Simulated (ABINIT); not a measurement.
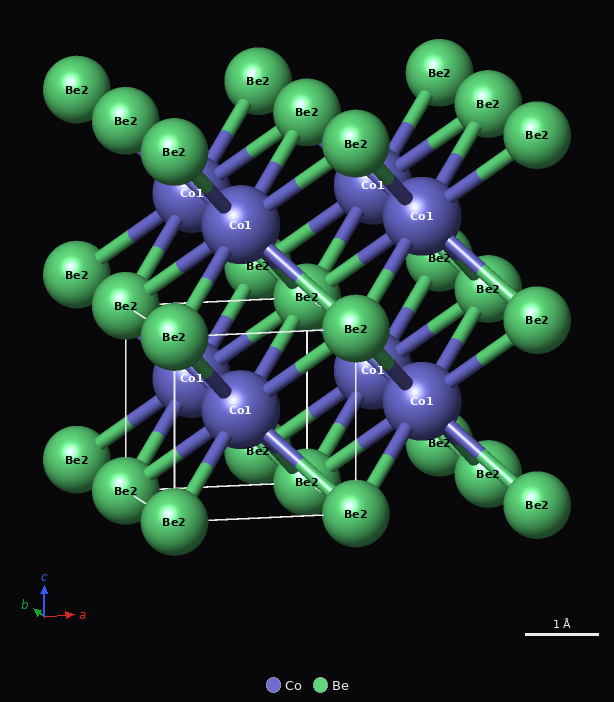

The structure (ball-and-stick view of the cell of the calculation, repeated 2 × 2 × 2, seen slightly off an axis; atoms are numbered from 1 in the order of the input). An atom can appear more than once, as a periodic image.

# BeCo: hubbard response calculation (part 1 of 2)

BeCo (Pm-3m, 2 atoms in the cell), computed with Kohn-Sham DFT of a periodic cell, LDA, DFT+U, JTH PAW LDA v2.0, spin-polarised (ABINIT 10.8.3).

The structure derives from an entry of the Crystallography Open Database. The run did not end well.

**Input**
```
# Pseudopotentials
pp_dirpath "./"
pseudos "Co.LDA_PW-JTH.xml, Be.LDA_PW-JTH.xml"

# Structure
acell 4.9246262808 4.9246262808 4.9246262808
rprim
     1.0000000000     0.0000000000     0.0000000000
     0.0000000000     1.0000000000     0.0000000000
     0.0000000000     0.0000000000     1.0000000000
ntypat 2
znucl 27 4
natom 2
typat 1 2
xred
            1/2            1/2            1/2
            0.0            0.0            0.0

# Plane-wave basis
ecut 598.650497 eV
pawecutdg 44.0

# k points
kptopt 2
ngkpt 5 5 5
nshiftk 1
shiftk 0.0 0.0 0.0

# Exchange and correlation
ixc 7

# Bands and occupations
nband 15
occopt 7
tsmear 0.136 eV

# Spin
nsppol 2
spinat
     0.0000000000     0.0000000000     2.0000000000
     0.0000000000     0.0000000000     0.0000000000
nsym 1

# DFT+U
usepawu 1
lpawu 2 -1
upawu 4.0 0.0 eV
jpawu 0.0 0.0 eV
dmatpuopt 2

# SCF cycle
nstep 120
tolvrs 1.0e-9

# Output
prteig 0
prtebands 0
prtden 0
```

Run on 1 thread of Arm Neoverse V2, 24 GiB of memory available, shared host.

Command:
```bash
abinit gs.abi > log 2>&1
```

**Log**
```
.Version 10.8.3 of ABINIT
 Symmetries : space group P1 (#  1); Bravais aP (primitive triclinic)
================================================================================
 Values of the parameters that define the memory need of the present run
     intxc =       0    ionmov =       0      iscf =      17    lmnmax =      18
     lnmax =       6     mgfft =      24  mpssoang =       3    mqgrid =    3001
     natom =       2  nloc_mem =       2    nspden =       2   nspinor =       1
    nsppol =       2      nsym =       1    n1xccc =       1    ntypat =       2
    occopt =       7   xclevel =       1
       mpw =         598          nfft =       13824          nkpt =          63
 PAW method is used; the additional fine FFT grid is defined by:
   mgfftf=        30    nfftf =     27000
================================================================================
================================================================================

--------------------------------------------------------------------------------
------------- Echo of variables that govern the present computation ------------
--------------------------------------------------------------------------------
 -outvars: echo values of preprocessed input variables --------
            acell      4.9246262808E+00  4.9246262808E+00  4.9246262808E+00 Bohr
              amu      5.89332000E+01  9.01218200E+00
             ecut      2.20000000E+01 Hartree
                       outvar_i_n : Printing only first  50 k-points.
              ixc           7
                       outvar_i_n : Printing only first  50 k-points.
           kptopt           2
         kptrlatt        5    0    0      0    5    0      0    0    5
          kptrlen      2.46231314E+01
            lpawu           2      -1
            natom           2
            nband          15
            ngfft          24      24      24
          ngfftdg          30      30      30
             nkpt          63
           nspden           2
           nsppol           2
            nstep         120
             nsym           1
           ntypat           2
                       prtocc : prtvol=0, do not print more k-points.
                       1.000000  1.000000  1.000000  1.000000  1.000000  1.000000
                       1.000000  1.000000  1.000000  1.000000  1.000000  0.000000
                       0.000000  0.000000  0.000000
                       1.000000  1.000000  1.000000  1.000000  1.000000  1.000000
                       1.000000  1.000000  1.000000  1.000000  1.000000  0.000000
                       0.000000  0.000000  0.000000
                       1.000000  1.000000  1.000000  1.000000  1.000000  1.000000
                       1.000000  1.000000  1.000000  1.000000  1.000000  0.000000
                       0.000000  0.000000  0.000000
                       1.000000  1.000000  1.000000  1.000000  1.000000  1.000000
                       1.000000  1.000000  1.000000  1.000000  1.000000  0.000000
                       0.000000  0.000000  0.000000
                       1.000000  1.000000  1.000000  1.000000  1.000000  1.000000
                       1.000000  1.000000  1.000000  1.000000  1.000000  0.000000
                       0.000000  0.000000  0.000000
                       1.000000  1.000000  1.000000  1.000000  1.000000  1.000000
                       1.000000  1.000000  1.000000  1.000000  1.000000  0.000000
                       0.000000  0.000000  0.000000
                       1.000000  1.000000  1.000000  1.000000  1.000000  1.000000
                       1.000000  1.000000  1.000000  1.000000  1.000000  0.000000
                       0.000000  0.000000  0.000000
                       1.000000  1.000000  1.000000  1.000000  1.000000  1.000000
                       1.000000  1.000000  1.000000  1.000000  1.000000  0.000000
                       0.000000  0.000000  0.000000
                       1.000000  1.000000  1.000000  1.000000  1.000000  1.000000
                       1.000000  1.000000  1.000000  1.000000  1.000000  0.000000
                       0.000000  0.000000  0.000000
                       1.000000  1.000000  1.000000  1.000000  1.000000  1.000000
                       1.000000  1.000000  1.000000  1.000000  1.000000  0.000000
                       0.000000  0.000000  0.000000
                       1.000000  1.000000  1.000000  1.000000  1.000000  1.000000
                       1.000000  1.000000  1.000000  1.000000  1.000000  0.000000
                       0.000000  0.000000  0.000000
                       1.000000  1.000000  1.000000  1.000000  1.000000  1.000000
                       1.000000  1.000000  1.000000  1.000000  1.000000  0.000000
                       0.000000  0.000000  0.000000
                       1.000000  1.000000  1.000000  1.000000  1.000000  1.000000
                       1.000000  1.000000  1.000000  1.000000  1.000000  0.000000
                       0.000000  0.000000  0.000000
                       1.000000  1.000000  1.000000  1.000000  1.000000  1.000000
                       1.000000  1.000000  1.000000  1.000000  0.000000  0.000000
                       0.000000  0.000000  0.000000
                       1.000000  1.000000  1.000000  1.000000  1.000000  1.000000
                       1.000000  1.000000  1.000000  1.000000  0.000000  0.000000
                       0.000000  0.000000  0.000000
                       1.000000  1.000000  1.000000  1.000000  1.000000  1.000000
                       1.000000  1.000000  1.000000  1.000000  0.000000  0.000000
                       0.000000  0.000000  0.000000
                       1.000000  1.000000  1.000000  1.000000  1.000000  1.000000
                       1.000000  1.000000  1.000000  1.000000  0.000000  0.000000
                       0.000000  0.000000  0.000000
                       1.000000  1.000000  1.000000  1.000000  1.000000  1.000000
                       1.000000  1.000000  1.000000  1.000000  0.000000  0.000000
                       0.000000  0.000000  0.000000
                       1.000000  1.000000  1.000000  1.000000  1.000000  1.000000
                       1.000000  1.000000  1.000000  1.000000  0.000000  0.000000
                       0.000000  0.000000  0.000000
                       1.000000  1.000000  1.000000  1.000000  1.000000  1.000000
                       1.000000  1.000000  1.000000  1.000000  0.000000  0.000000
                       0.000000  0.000000  0.000000
                       1.000000  1.000000  1.000000  1.000000  1.000000  1.000000
                       1.000000  1.000000  1.000000  1.000000  0.000000  0.000000
                       0.000000  0.000000  0.000000
                       1.000000  1.000000  1.000000  1.000000  1.000000  1.000000
                       1.000000  1.000000  1.000000  1.000000  0.000000  0.000000
                       0.000000  0.000000  0.000000
                       1.000000  1.000000  1.000000  1.000000  1.000000  1.000000
                       1.000000  1.000000  1.000000  1.000000  0.000000  0.000000
                       0.000000  0.000000  0.000000
                       1.000000  1.000000  1.000000  1.000000  1.000000  1.000000
                       1.000000  1.000000  1.000000  1.000000  0.000000  0.000000
                       0.000000  0.000000  0.000000
                       1.000000  1.000000  1.000000  1.000000  1.000000  1.000000
                       1.000000  1.000000  1.000000  1.000000  0.000000  0.000000
                       0.000000  0.000000  0.000000
                       1.000000  1.000000  1.000000  1.000000  1.000000  1.000000
                       1.000000  1.000000  1.000000  1.000000  0.000000  0.000000
                       0.000000  0.000000  0.000000
                       1.000000  1.000000  1.000000  1.000000  1.000000  1.000000
                       1.000000  1.000000  1.000000  1.000000  0.000000  0.000000
                       0.000000  0.000000  0.000000
                       1.000000  1.000000  1.000000  1.000000  1.000000  1.000000
                       1.000000  1.000000  1.000000  1.000000  0.000000  0.000000
                       0.000000  0.000000  0.000000
                       1.000000  1.000000  1.000000  1.000000  1.000000  1.000000
                       1.000000  1.000000  1.000000  1.000000  0.000000  0.000000
                       0.000000  0.000000  0.000000
                       1.000000  1.000000  1.000000  1.000000  1.000000  1.000000
                       1.000000  1.000000  1.000000  1.000000  0.000000  0.000000
                       0.000000  0.000000  0.000000
                       1.000000  1.000000  1.000000  1.000000  1.000000  1.000000
                       1.000000  1.000000  1.000000  1.000000  0.000000  0.000000
                       0.000000  0.000000  0.000000
                       1.000000  1.000000  1.000000  1.000000  1.000000  1.000000
                       1.000000  1.000000  1.000000  1.000000  0.000000  0.000000
                       0.000000  0.000000  0.000000
                       1.000000  1.000000  1.000000  1.000000  1.000000  1.000000
                       1.000000  1.000000  1.000000  1.000000  0.000000  0.000000
                       0.000000  0.000000  0.000000
                       1.000000  1.000000  1.000000  1.000000  1.000000  1.000000
                       1.000000  1.000000  1.000000  1.000000  0.000000  0.000000
                       0.000000  0.000000  0.000000
                       1.000000  1.000000  1.000000  1.000000  1.000000  1.000000
                       1.000000  1.000000  1.000000  1.000000  0.000000  0.000000
                       0.000000  0.000000  0.000000
                       1.000000  1.000000  1.000000  1.000000  1.000000  1.000000
                       1.000000  1.000000  1.000000  1.000000  0.000000  0.000000
                       0.000000  0.000000  0.000000
                       1.000000  1.000000  1.000000  1.000000  1.000000  1.000000
                       1.000000  1.000000  1.000000  1.000000  0.000000  0.000000
                       0.000000  0.000000  0.000000
                       1.000000  1.000000  1.000000  1.000000  1.000000  1.000000
                       1.000000  1.000000  1.000000  1.000000  0.000000  0.000000
                       0.000000  0.000000  0.000000
                       1.000000  1.000000  1.000000  1.000000  1.000000  1.000000
                       1.000000  1.000000  1.000000  1.000000  0.000000  0.000000
                       0.000000  0.000000  0.000000
                       1.000000  1.000000  1.000000  1.000000  1.000000  1.000000
                       1.000000  1.000000  1.000000  1.000000  0.000000  0.000000
                       0.000000  0.000000  0.000000
                       1.000000  1.000000  1.000000  1.000000  1.000000  1.000000
                       1.000000  1.000000  1.000000  1.000000  0.000000  0.000000
                       0.000000  0.000000  0.000000
                       1.000000  1.000000  1.000000  1.000000  1.000000  1.000000
                       1.000000  1.000000  1.000000  1.000000  0.000000  0.000000
                       0.000000  0.000000  0.000000
                       1.000000  1.000000  1.000000  1.000000  1.000000  1.000000
                       1.000000  1.000000  1.000000  1.000000  0.000000  0.000000
                       0.000000  0.000000  0.000000
                       1.000000  1.000000  1.000000  1.000000  1.000000  1.000000
                       1.000000  1.000000  1.000000  1.000000  0.000000  0.000000
                       0.000000  0.000000  0.000000
                       1.000000  1.000000  1.000000  1.000000  1.000000  1.000000
                       1.000000  1.000000  1.000000  1.000000  0.000000  0.000000
                       0.000000  0.000000  0.000000
                       1.000000  1.000000  1.000000  1.000000  1.000000  1.000000
                       1.000000  1.000000  1.000000  1.000000  0.000000  0.000000
                       0.000000  0.000000  0.000000
                       1.000000  1.000000  1.000000  1.000000  1.000000  1.000000
                       1.000000  1.000000  1.000000  1.000000  0.000000  0.000000
                       0.000000  0.000000  0.000000
                       1.000000  1.000000  1.000000  1.000000  1.000000  1.000000
                       1.000000  1.000000  1.000000  1.000000  0.000000  0.000000
                       0.000000  0.000000  0.000000
                       1.000000  1.000000  1.000000  1.000000  1.000000  1.000000
                       1.000000  1.000000  1.000000  1.000000  0.000000  0.000000
                       0.000000  0.000000  0.000000
                       1.000000  1.000000  1.000000  1.000000  1.000000  1.000000
                       1.000000  1.000000  1.000000  1.000000  0.000000  0.000000
                       0.000000  0.000000  0.000000
                       prtocc : prtvol=0, do not print more k-points.
           occopt           7
        pawecutdg      4.40000000E+01 Hartree
           prtden           0
        prtebands           0
           prteig           0
          spgroup           1
           spinat      0.0000000000E+00  0.0000000000E+00  2.0000000000E+00
                       0.0000000000E+00  0.0000000000E+00  0.0000000000E+00
           tolvrs      1.00000000E-09
           tsmear      4.99790782E-03 Hartree
            typat      1  2
            upawu      1.46997289E-01  0.00000000E+00 Hartree
          usepawu           1
           useylm           1
                       outvars : Printing only first  50 k-points.
           xangst      1.3029999991E+00  1.3029999991E+00  1.3029999991E+00
                       0.0000000000E+00  0.0000000000E+00  0.0000000000E+00
            xcart      2.4623131404E+00  2.4623131404E+00  2.4623131404E+00
                       0.0000000000E+00  0.0000000000E+00  0.0000000000E+00
             xred      5.0000000000E-01  5.0000000000E-01  5.0000000000E-01
                       0.0000000000E+00  0.0000000000E+00  0.0000000000E+00
            znucl       27.00000    4.00000
```

Timing: the ABINIT run behind this (2 atoms in its input) lasted 3.9 min of wall time on one thread of Arm Neoverse V2. The machine was shared, so the time is rough.
